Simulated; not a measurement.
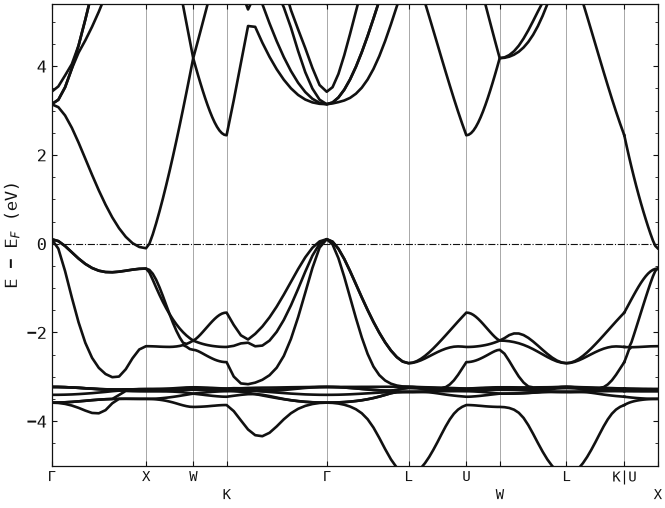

Band structure. Energies are counted from the Fermi level.

Structure: rocksalt LuN, space group Fm-3m (No. 225), 2 atoms in the primitive cell; cubic a = 4.766 Å.

Method: LDA, built-in PAW, no spin polarisation, no spin-orbit coupling, 10×10×10 k mesh, 420 eV cutoff, Fermi-Dirac smearing of 0.05 eV.

Question: Does this material conduct, going by its bands?

Answer: A metal: 4 bands cross the Fermi level along this path.

Question: On which lines of the path do bands cross the Fermi level?

Answer: Bands cross the Fermi level on Γ–X, X–W, K–Γ, Γ–L and U–X, and not on W–K, L–U, U–W, W–L and L–K.

Spin-orbit coupling is left out, which matters for Lu. The bands overlap only a little at an even electron count, and semilocal functionals can close small gaps, so the real material need not be a metal. The PAW data sets were made with another functional. Semilocal functionals put the filled 4f levels of Lu too high. The cell is at −12 GPa in this functional.

A run of the LDA band structure behind this (2 atoms in its input) took 3.9 s of wall time on one thread of Intel Xeon at 2.3 GHz, with a peak memory of 0.33 GiB. The host was shared, so the time is rough. The program was a development build.
